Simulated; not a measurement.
# H: single-point calculation

H (Cmcm, 4 atoms in the cell), computed with DFT PBEsol, scalar-relativistic, plane waves, PAW, no spin polarisation.

The structure derives from a Materials Project entry. Figures and captions count atoms from 1; the log counts them from 0 in places.

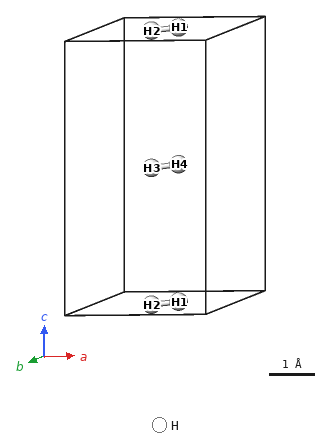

**Figure 1.** The input geometry (ball-and-stick view of the cell of the calculation, seen at an oblique angle; atoms are numbered from 1 in the order of the input).

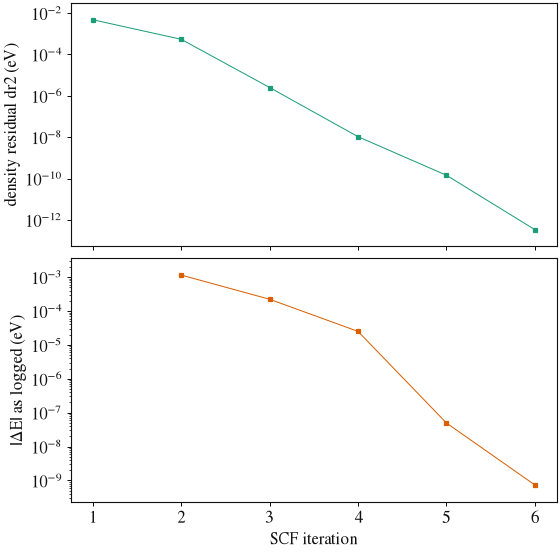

**Figure 2.** Convergence of the self-consistent field: density residual dr2 and size of the energy change against the SCF iteration. The residual falls at every step.

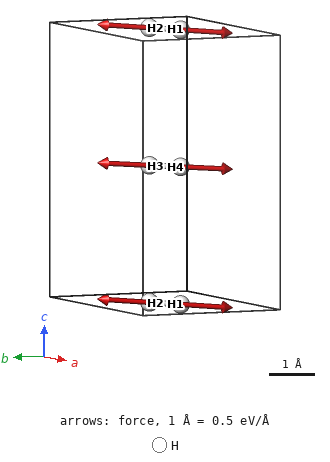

**Figure 3.** Forces on the atoms as red arrows (ball-and-stick view of the cell of the calculation, seen at an oblique angle; atoms are numbered from 1 in the order of the input). The largest act on all 4 H atoms (0.63 eV/Å). The geometry is not a stationary point of this energy.

The input and output of the run follow.

Input file:
```yaml
crystal:
  lattice:
    - [1.64853186, -2.73168823, 0.0]
    - [1.64853186, 2.73168823, 0.0]
    - [0.0, 0.0, 6.31376862]
  atoms:
    - { symbol: H, position: [0.5678085, 0.4321915, 0.99951495] }
    - { symbol: H, position: [0.4321915, 0.5678085, 0.00048505] }
    - { symbol: H, position: [0.4321915, 0.5678085, 0.49951495] }
    - { symbol: H, position: [0.5678085, 0.4321915, 0.50048505] }
basis:
  ecutwfc: 420
  fft_grid_basis: typed
kpoints:
  mp_grid: { grid: [12, 12, 6] }
hamiltonian:
  xc: pbesol
  pseudopotentials: { kind: paw }
scf:
  occupations: { method: gaussian, width: 0.05 }
output:
  forces: true
  stress: true
  eigenvalues: true
  bader: true
  write_density: true
  volumetric_format: npy
```

Launch command:
```bash
dft run input.yaml --threads 1 --pin off --max-ram 2560MiB --backend cpu --events-out ev --progress --plain --runs-dir out
```

Log:
```
Engine: dft, aarch64-unknown-linux-gnu
Pseudopotentials: kind: paw
Pseudopotential: H, paw, valence charge 1, recommended cutoff 420 eV (normal), H.paw
Functional definition: PBEsol
  exchange = pbesol_x
  correlation = pbesol_c
Crystal: 4 atoms, lattice volume = 56.865 Å³
Basis set: ecut = 420 eV, 1113 PW (Γ), exchange–correlation on 48×48×90 points (8 copies of the dense FFT grid, shifted against one another)
Bands: 6, of which v1, the nominal top of the filled ones, is band 2 counted from 1 (1 counted from 0)
Symmetry: 8 space group operations
Space group: Cmcm (ITA 63), of the structure as read, at distance tolerance 3.8e-5 Å
k-points: 172 of 864
Non-local potential: H, projectors of the file, l = 0: 2, l = 1: 1
PAW form: soft (Blöchl's): semilocal exchange-correlation on the pseudo side does not see the compensation charge
PAW one-centre angular grid: H, 110 points (default); XC on 64 Gauss nodes
Initial density: superposition of atomic densities (neutral atoms: chi_scale 0, normalization atom), corrected by the library's trained network
Initial wavefunctions: pseudopotential atomic-orbital guess
Functional: x = pbesol(κ = 0.804, μ = 0.12345679012345678), c = pbesol(β = 0.046)
SCF iter   1: F=—  HF=-62.442351 eV  |F-HF|=—  |Δ(HF+E_count)|=         —  Δρ=3.49e-3  dr2=4.73e-3  ethr=1.77e-3  ⟨swp⟩=3.3  Hψ=8169  notcnv=0
preconditioner: auto → none  [insulator: Δε(μ)=8.123 eV  Ē_g=12.825 eV  σ=0.050 eV  W_gap=1.00  n_scr=2 (ndim 8)  ℏωp=9.8 eV  f_vac=0.151  D(μ)=0.00/eV (n_scr^D=0)  ε∞_Penn≈1.6]
SCF iter   2: F=—  HF=-62.441203 eV  |F-HF|=—  |Δ(HF+E_count)|=   1.15e-3  Δρ=1.22e-3  dr2=5.35e-4  ethr=1.18e-4  ⟨swp⟩=2.1  Hψ=3108  notcnv=0
SCF iter   3: F=—  HF=-62.441425 eV  |F-HF|=—  |Δ(HF+E_count)|=   2.22e-4  Δρ=1.07e-4  dr2=2.51e-6  ethr=1.34e-5  ⟨swp⟩=3.0  Hψ=1950  notcnv=0
SCF iter   4: F=—  HF=-62.441450 eV  |F-HF|=—  |Δ(HF+E_count)|=   2.50e-5  Δρ=6.16e-6  dr2=1.05e-8  ethr=6.28e-8  ⟨swp⟩=2.1  Hψ=1387  notcnv=0
iter 5 did not close the SCF: its close was put off for the readings that it lacked (scf_convergence_deferred on its scf_iter line)
SCF iter   5: F=-62.441450 eV  HF=-62.441450 eV  |F-HF|=6.95e-10  |Δ(HF+E_count)|=   4.96e-8  Δρ=6.70e-7  dr2=1.44e-10  ethr=2.63e-10  ⟨swp⟩=2.1  Hψ=1376  notcnv=0
SCF iter   6: F=-62.441450 eV  HF=-62.441450 eV  |F-HF|=4.90e-13  |Δ(HF+E_count)|=  7.36e-10  Δρ=3.28e-8  dr2=3.39e-13  ethr=3.59e-12  ⟨swp⟩=1.0  Hψ=2924  notcnv=0
SCF 1 converged in 6 iterations: F = -62.441450 eV  dr2 = 3.39e-13
  greatest PAW one-centre occupation: 0.372 electrons in one spin orbital (limit 2), on the H atom at site 3 (counted from 0), in its partial waves of l = 0
SCF converged after 6 iterations
Free energy (F): -62.441450 eV
Harris-Foulkes:  -62.441450 eV  (|F-HF|=4.90e-13)
Internal energy: -62.441450 eV  (E = F + TS)
E sigma→0 (E₀):  -62.441450 eV
Fermi energy:    -4.137791 eV
--- Per-component energies (eV) ---
  E_band       = -35.936315
  E_kinetic    = 53.381101
  E_local      = -95.831521  (includes V_loc(G=0)·N_el)
  E_nonlocal   = 6.686456
  E_hartree    = 23.416961
  E_xc         = -34.181157
  E_vxc        = -44.282203  (∫ρ·V_xc dr)
  E_paw        = -2.154535  (= ΣΔE_a)
  E_vpaw       = -2.719084  (= ΣTr[D̂ρ^β])
  E_aug_tail   = -0.004989  (compensation charges beyond the density's cutoff)
  E_ewald      = -13.753766
  E_smearing   = -0.000000  (= −TS)
  E_closure    = 0.000000  (closes the sum)
  Σ components = -62.441450   (vs F -62.441450, Δ=0.00e0)
--- Forces (eV/Å), atoms counted from 1 ---
  atom   1  H     -0.00000000    -0.62519873    -0.00544042
  atom   2  H     -0.00000000     0.62519873     0.00544042
  atom   3  H     -0.00000000     0.62519873    -0.00544042
  atom   4  H     -0.00000000    -0.62519873     0.00544042
  max |Σ_I F_I| component: 8.67e-19 eV/Å
--- Stress (GPa, compression-positive) ---
        0.141412       0.000000       0.000000
        0.000000       2.647971       0.000000
        0.000000       0.000000       0.177713
  P = ⅓ Tr σ = 0.9890 GPa (9.890 kbar)
--- Band table (eV; the first three rows and the last of 172) ---
  k-point 0: bands = ["-10.1615", "-9.4548", "0.9812", "4.0933", "8.4729", "8.6277"]
  k-point 1: bands = ["-10.1197", "-9.5090", "1.1746", "3.8805", "8.5204", "8.6037"]
  k-point 2: bands = ["-10.0020", "-9.6511", "1.7145", "3.2861", "8.5677", "8.6571"]
  k-point 171: bands = ["-8.4924", "-8.4924", "0.6820", "0.6820", "6.5382", "6.5382"]
--- Bader charges: 4 sites ---
  site symbol  charge [e]  shift [e]
     0      H      0.0000     0.0000
     1      H      0.0000     0.0000
     2      H      0.0000     0.0000
     3      H      0.0000     0.0000
  estimated error of the sums over rays = 1.7e-5 e
```

Results in brief:

```csv
quantity,value
outcome,converged
space group (tolerance 0.01 Å),Cmcm (63)
electrons treated,4
free energy,−62.4414 eV
Fermi energy,−4.138 eV
gap on the k-point mesh,8.20 eV
pressure,0.99 GPa
largest force (length of the vector),0.625 eV/Å
hardware,"1 thread of Arm Neoverse N1, 98 GiB of memory available, shared host"
wall time,45 s
peak memory,0.32 GiB
```
